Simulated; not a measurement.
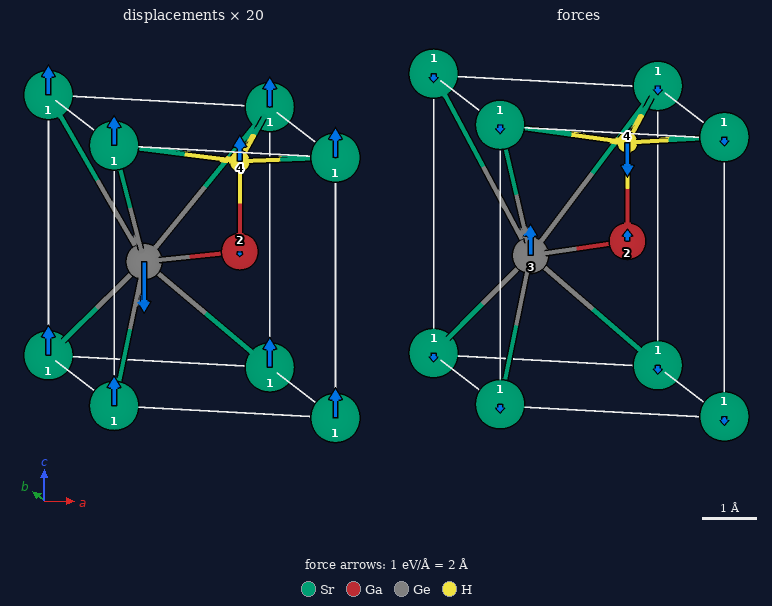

Left: a symmetric starting cell of SrGaGeH, with blue arrows for the displacements applied to it (without the part that the change of the cell carries along). Right: the displaced structure with the computed forces. Besides, the cell is strained by +7.3 % along c and +1.3 % across it (volume +10.2 %). A ball-and-stick model of the cell of the calculation, seen slightly off an axis.

Theory: DFT LDA, scalar-relativistic, plane waves, PAW. Set-up: plane-wave cutoff 420 eV; k-point mesh 12 × 12 × 8; occupations gaussian; smearing width 0.05 eV; no spin polarisation.

### How do the forces relate to the distortion?

Atoms are displaced by up to 0.05 Å (root mean square over those that move 0.04 Å) relative to the cell: Ge3 0.05 Å along −c, H4 0.03 Å along +c, Sr1 0.03 Å along +c. No relaxation follows. The starting cell wasn't computed here and needn't be at equilibrium, so the pressure needn't be due to the change alone. The pressure is −6.4 GPa (not all of it need come from the change, since the unchanged cell can be under pressure at this level too). The principal stresses (compression positive) are −7.6 GPa along c and −5.8 GPa across it. The largest force is 0.34 eV/Å, on H4, along −c. The forces mostly point back along the displacements (cosine −0.89). Near-neighbour distances before and after: Ge–Sr 3.699 → 3.937 Å, Ga–H 1.725 → 1.883 Å, Ge–Sr 3.275 → 3.353 Å, Ga–Ge 2.508 → 2.561 Å. The space group stays P3m1 (No. 156).

The LDA single point behind this (4 atoms in its input) took 57 s on one thread (processor not recorded). The command was `dft run input.yaml --threads 1 --pin off --max-ram 1331MiB --backend cpu --events-out ev --progress --plain --runs-dir out`. The program was a development build.
